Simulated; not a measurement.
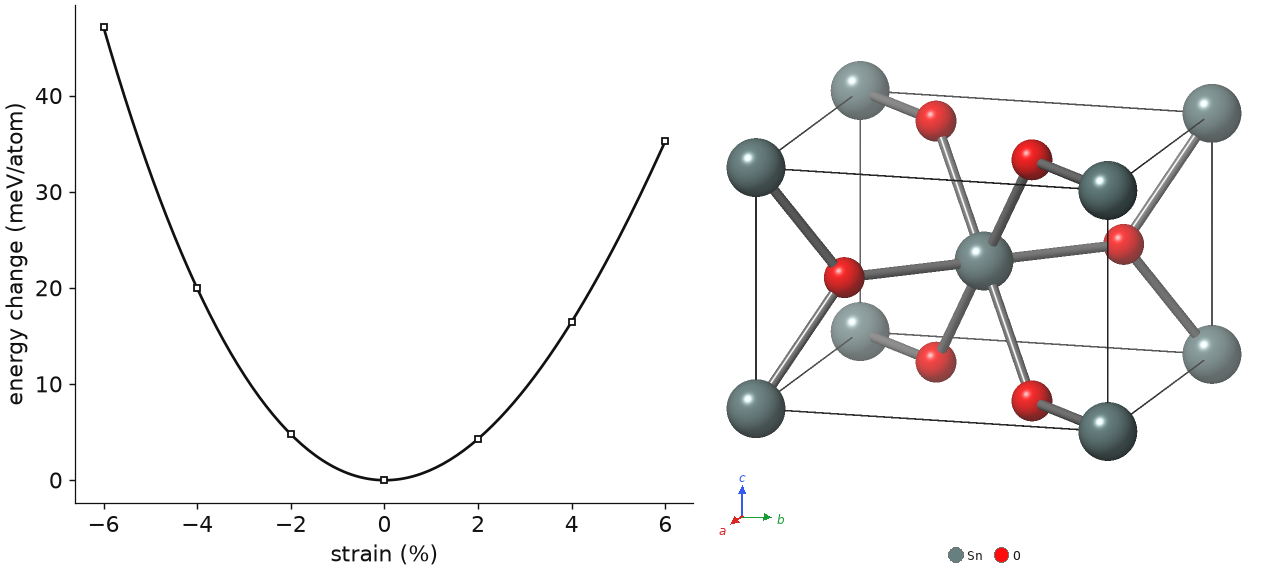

The figure shows the energy change against strain for SnO₂, space group P4_2/mnm (No. 136). The cell is drawn beside the plot.

Structure:
```yaml
crystal:
  lattice:
    - [4.76866, 0.00000, 0.00000]
    - [0.00000, 4.77007, 0.00000]
    - [0.00000, 0.00000, 3.21198]
  atoms:
    - { symbol: Sn, position: [0.50000, 0.50000, 0.50000] }
    - { symbol: Sn, position: [0.00000, 0.00000, 0.00000] }
    - { symbol: O, position: [0.30621, 0.30635, 0.00000] }
    - { symbol: O, position: [0.80621, 0.19365, 0.50000] }
    - { symbol: O, position: [0.19379, 0.80635, 0.50000] }
    - { symbol: O, position: [0.69379, 0.69365, 0.00000] }
```

Calculation: energy, stress and cell of a relaxed crystal along a series of strains, atoms and what the cell freedom names relaxed within the symmetry; stress is positive in compression; plane waves with PAW datasets, Γ-centred k mesh; energies extrapolated to zero smearing. Level: PBEsol, no spin polarisation.

```json
{"setting": "wave cutoff", "value": "420 eV"}
{"setting": "k mesh", "value": "6×6×8"}
{"setting": "occupations", "value": "Gaussian"}
{"setting": "smearing width", "value": "0.02 eV"}
{"setting": "strain kind", "value": "uniaxial along c"}
{"setting": "cell freedom", "value": "lengths a and b free, angles held"}
```

From this curve and the settings, what does the calculation give for the band gap, volume change and c/a at the same points?

The band gap stays open and runs from 1.311 eV at strain −6 % to 0.536 eV at 6 %. The volume change rises from −1.73 % at strain −6 % to 1.58 % at 6 %. The c/a rises from 0.6192 at strain −6 % to 0.7292 at 6 %.

```json
{"strain (%)": "-6", "band gap (eV)": "1.311", "volume change (%)": "-1.73", "c/a": "0.6192"}
{"strain (%)": "-4", "band gap (eV)": "1.191", "volume change (%)": "-1.12", "c/a": "0.6371"}
{"strain (%)": "-2", "band gap (eV)": "1.058", "volume change (%)": "-0.55", "c/a": "0.6552"}
{"strain (%)": "0", "band gap (eV)": "0.918", "volume change (%)": "0.00", "c/a": "0.6736"}
{"strain (%)": "2", "band gap (eV)": "0.781", "volume change (%)": "0.52", "c/a": "0.6920"}
{"strain (%)": "4", "band gap (eV)": "0.652", "volume change (%)": "1.05", "c/a": "0.7106"}
{"strain (%)": "6", "band gap (eV)": "0.536", "volume change (%)": "1.58", "c/a": "0.7292"}
```

Caveats: a crossing between the sampled k points may be missed.

Wall time of the runs with 6 atoms in the input: PBEsol single point, 11 s; PBEsol cell relaxation (6 runs), 75 to 85 s each. They ran on one thread of Arm Neoverse V1. Launch command: `dft run input.yaml --threads 1 --pin off --max-ram 2560MiB --backend cpu --events-out ev --progress --plain --runs-dir out`. The times give a sense of scale, and aren't a controlled comparison. The hosts were shared, and the program was a development build.
